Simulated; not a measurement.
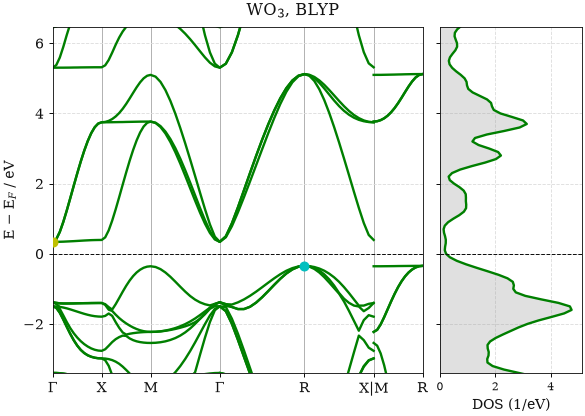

What does this figure show?

Band structure and density of states of WO3, space group Pm-3m (No. 221), 4 atoms in the cell (cubic a = 3.806 Å). BLYP, built-in PAW, no spin polarisation, no spin-orbit coupling, 7×7×7 k mesh, 420 eV cutoff, Fermi-Dirac smearing of 0.05 eV. Energies are counted from the Fermi level. The DOS curve is built from the levels of the k mesh with Gaussians 0.55 eV wide, which also blur the band edges; ripples of that width can come from the mesh.

The bands leave a gap. The gap along this path is 0.69 eV and indirect, from the valence-band top at R to the conduction-band bottom at Γ; the smallest direct gap is 1.72 eV, at Γ. At X the lowest conduction band lies only 0.05 eV higher. At M the top valence band lies only 0.01 eV lower. Three bands meet at the valence-band top at R: it is triply degenerate (spin aside). The top valence band spans 1.2 eV and the lowest conduction band 4.8 eV. The direct gaps are 4.12 eV at M, 1.72 eV at Γ and 5.47 eV at R.

Spin-orbit coupling is left out, which matters for W. The PAW data sets were made with another functional. LDA, GGA and most meta-GGA functionals understate gaps. The cell is at 9 GPa in this functional. The usual form of WO3 is monoclinic.

A run of the BLYP band structure behind this (4 atoms in its input) took 3.4 s of wall time on one thread of Intel Xeon at 2.3 GHz, with a peak memory of 0.34 GiB. Command: `dft run input.yaml --threads 1 --pin off --max-ram 3584MiB --backend cpu --events-out ev --progress --plain --runs-dir out`. The host was shared with other jobs. The program was a development build.
